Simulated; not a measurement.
Here is a crystal structure:

```xyz
4
Lattice="3.7626 0.0000 0.0000 0.0000 3.7626 0.0000 0.0000 0.0000 5.2436" Properties=species:S:1:pos:R:3 pbc="T T T"
Zr    0.0000    0.0000    0.0000
S     0.0000    0.0000    2.6218
Zr    1.8813    1.8813    2.6218
S     1.8813    1.8813    0.0000
```

Describe what this structure looks like.

Answer. Formula: ZrS. It belongs to space group I4/mmm (No. 139) and has a body-centred tetragonal lattice. Cell content: 2 Zr, 2 S, that is 2 formula units. The polyhedra are ZrS6 octahedra; they share corners and edges. The Zr atoms are each bonded to six S in an octahedral arrangement at 2.62 to 2.66 Å. About every S there are six Zr in an octahedral arrangement at 2.62 to 2.66 Å. Some metal-metal contacts may not be counted. The bonds build a three-dimensional framework.

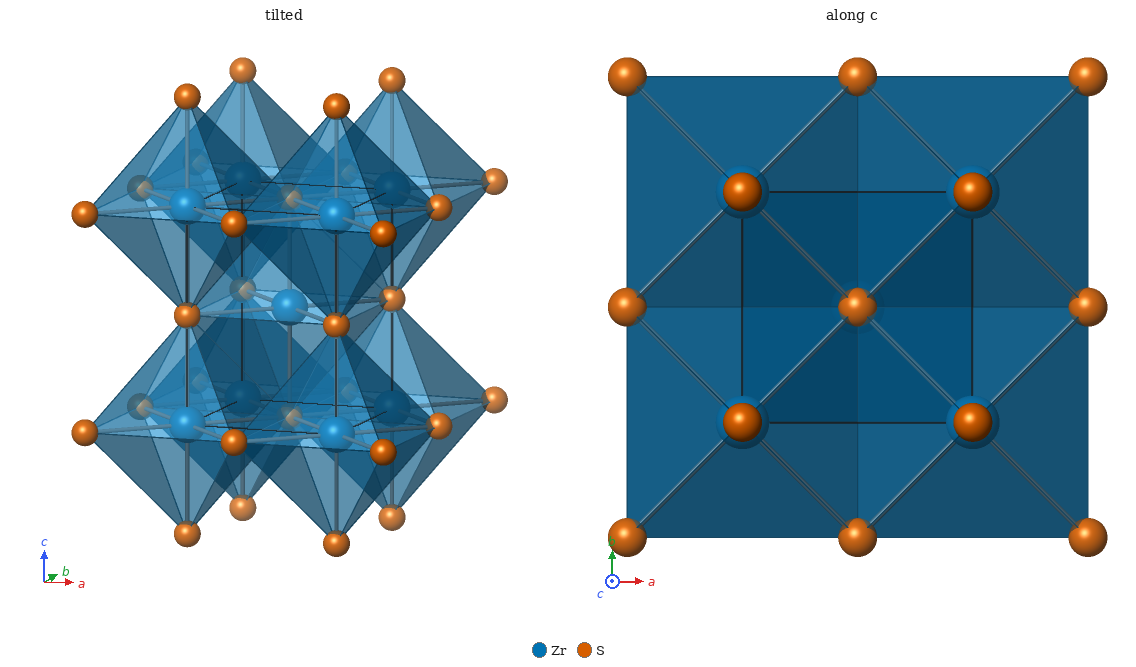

The crystal in a polyhedral representation, seen slightly off an axis and along the c axis. The edges of the conventional unit cell are marked. Some atoms of the next cells are drawn as well.

The model was built from a structure as deposited in the Crystallography Open Database. The cell was then strained or its atoms displaced on purpose. It went into a calculation with the program.

At this level of theory the cell isn't at rest (stretched, at -9 GPa), so its distances can differ from those at equilibrium, the more so the softer the solid.

The PBEsol single point behind this (2 atoms in its input) took 9.9 s on 2 threads of Intel Xeon at 2.7 GHz, with a peak memory of 0.64 GiB. Command: `dft run input.yaml --threads 2 --pin off --max-ram 5120MiB --backend cpu --events-out ev --progress --plain --runs-dir out`. The host was shared with other jobs. The program was a development build.
